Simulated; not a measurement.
The structure in question:

```yaml
crystal:
  lattice:
    - [-5.23369, -4.27856, 0.00000]
    - [5.23369, -4.27856, 0.00000]
    - [0.00000, 0.00000, 8.05167]
  atoms:
    - { symbol: B, position: [0.23510, 0.24012, 0.23871] }
    - { symbol: B, position: [0.57254, 0.90021, 0.20597] }
    - { symbol: B, position: [0.90174, 0.57875, 0.23322] }
    - { symbol: B, position: [0.62197, 0.66509, 0.72784] }
    - { symbol: B, position: [0.00669, 0.35253, 0.70949] }
    - { symbol: B, position: [0.34083, 0.01171, 0.73031] }
    - { symbol: Lu, position: [0.00000, 0.00000, 0.00000] }
    - { symbol: Lu, position: [0.24182, 0.59162, 0.95894] }
    - { symbol: Lu, position: [0.62998, 0.30034, 0.98165] }
    - { symbol: Lu, position: [0.93543, 0.93785, 0.49177] }
    - { symbol: Lu, position: [0.31700, 0.65884, 0.45201] }
    - { symbol: Lu, position: [0.60130, 0.26533, 0.48222] }
    - { symbol: O, position: [0.07786, 0.07994, 0.26044] }
    - { symbol: O, position: [0.40791, 0.74558, 0.18775] }
    - { symbol: O, position: [0.74408, 0.41485, 0.23679] }
    - { symbol: O, position: [0.29609, 0.28819, 0.07398] }
    - { symbol: O, position: [0.67885, 0.00479, 0.07630] }
    - { symbol: O, position: [0.97038, 0.66813, 0.08185] }
    - { symbol: O, position: [0.32989, 0.34710, 0.36967] }
    - { symbol: O, position: [0.62977, 0.95606, 0.37084] }
    - { symbol: O, position: [0.99829, 0.65778, 0.37789] }
    - { symbol: O, position: [0.59965, 0.57730, 0.57502] }
    - { symbol: O, position: [0.90613, 0.24840, 0.57777] }
    - { symbol: O, position: [0.27207, 0.94635, 0.57204] }
    - { symbol: O, position: [0.56095, 0.58030, 0.87581] }
    - { symbol: O, position: [0.94447, 0.29851, 0.87558] }
    - { symbol: O, position: [0.26423, 0.90896, 0.87268] }
    - { symbol: O, position: [0.91246, 0.84916, 0.75579] }
    - { symbol: O, position: [0.16891, 0.50865, 0.69230] }
    - { symbol: O, position: [0.48647, 0.18441, 0.74079] }
    - { symbol: O, position: [0.70218, 0.88125, 0.72177] }
```

**Say what kind of structure these coordinates give.**

The stoichiometry is Lu₆B₆O₁₉. The space group is P1: only translations remain. With Z = 1, the cell contains 6 Lu, 6 B, 19 O.

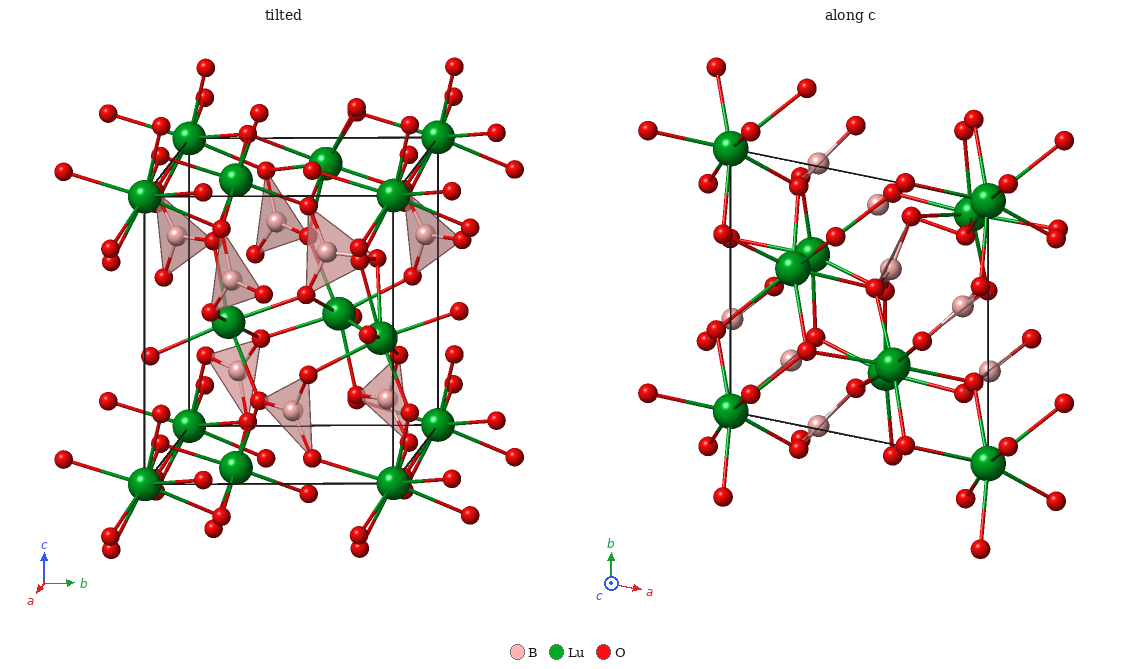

Crystal structure, polyhedral style, seen slightly off an axis and along the c axis. Thin lines show the simulation cell, with boundary atoms drawn in all their periodic places. A few atoms beyond the faces are included. Colours: lutetium green, boron pink, oxygen red.

Origin of the cell: a structure listed in the Materials Project, repeated into a supercell with a point defect put in. The atoms were relaxed in a fixed cell with DFT PBE, scalar-relativistic, plane waves, PAW.

The PBE relaxation behind this (31 atoms in its input) needed 1.7 min (wall time) on 8 threads of Intel Xeon 6975P-C (Granite Rapids). Command: `dft run input.yaml --threads 8 --pin off --max-ram 14336MiB --backend cpu --events-out ev --progress --plain --runs-dir out`. The host was shared, so the time is rough. The program was a development build.
